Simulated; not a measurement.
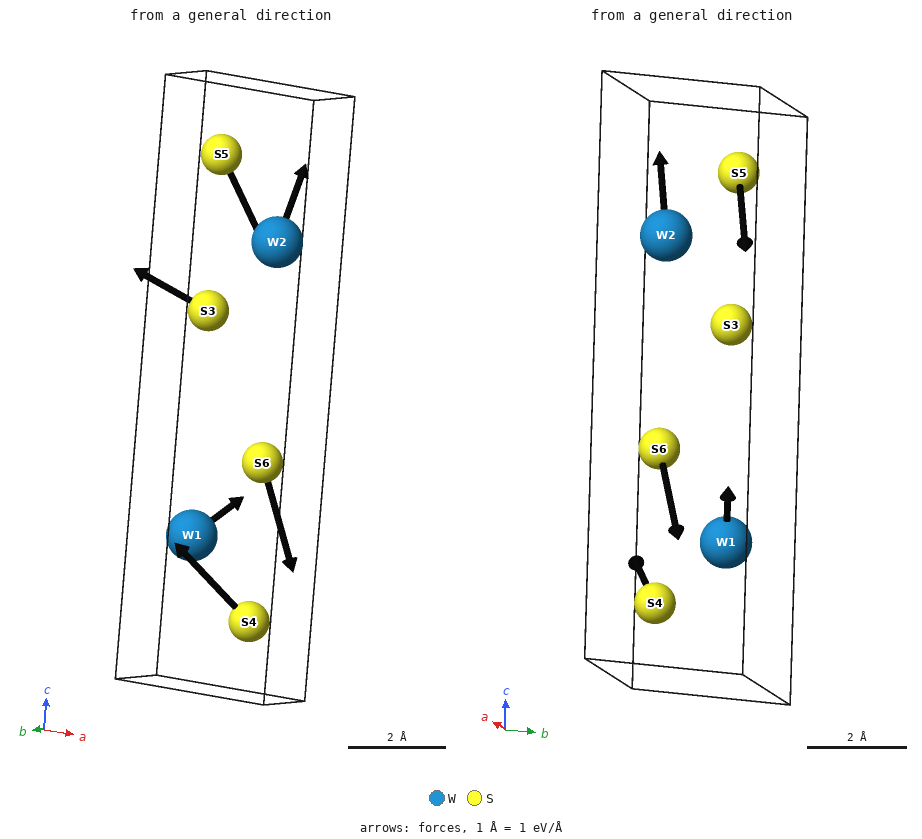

The crystal in a spheres-only representation, seen from two general directions. One simulation cell is outlined, and atoms on its boundary appear in each equivalent place. The arrows are the computed forces on the atoms.

System: WS₂. Theory: DFT PBE, scalar-relativistic, plane waves, PAW. Numerical settings: E_cut = 420 eV, a 12×12×4 k-point grid, Gaussian smearing of 0.05 eV, no spin polarisation.

> Are the atoms in equilibrium?

No. The atoms still feel forces of up to about 2 eV/Å, far above a usual threshold of 0.01 to 0.03 eV/Å.

> Mean force by element?

Mean magnitudes: about W 1 eV/Å, S 1.8 eV/Å.

The cell started as a structure as deposited in the Crystallography Open Database. The cell was then strained or its atoms displaced on purpose. A calculation with the program used it as input.

The PBE single point behind this (6 atoms in its input) took 58 s on 2 threads of Intel Xeon Platinum 8259CL (Skylake/Cascade Lake), with a peak memory of 1 GiB. The host was shared with other jobs. The program was a development build.
